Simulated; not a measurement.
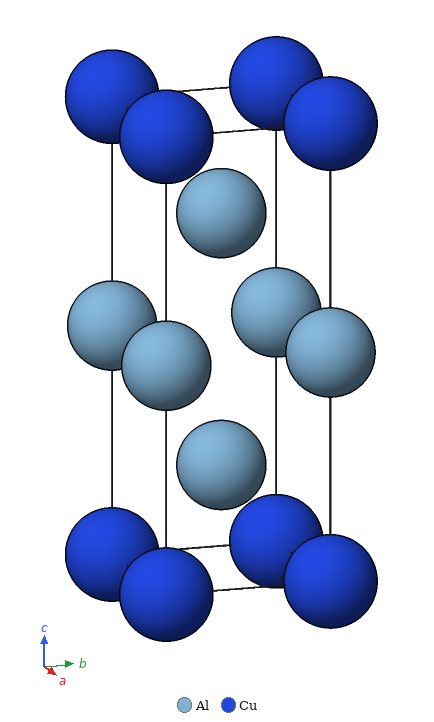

The image is a spheres-only drawing of a crystal, viewed slightly off an axis. The edges of the conventional unit cell are marked.

Edges and angles: a = 2.72 Å, b = 2.72 Å, c = 7.42 Å, α = 90.00°, β = 90.00°, γ = 90.00°.

**Work out the formula from the picture.**

Al₃Cu. The cell holds 3 Al, 1 Cu, counting shared atoms by their share.

**State the space group and its number.**

P4/mmm (No. 123), with Al on 1b, Al on 2h and Cu on 1a.

Source of the structure: a structure listed in the Materials Project. It was relaxed at fixed volume with DFT r2SCAN, scalar-relativistic, plane waves, PAW.

At this level of theory the cell isn't at rest (compressed, at 8 GPa), so its distances can differ from those at equilibrium, the more so the softer the solid.

A run of the r2SCAN fixed-volume relaxation behind this (4 atoms in its input) took 29 s of wall time on one thread of AMD EPYC 9R45 (Zen 5), with a peak memory of 0.65 GiB. The host was shared, so the time is rough. The program was a development build.
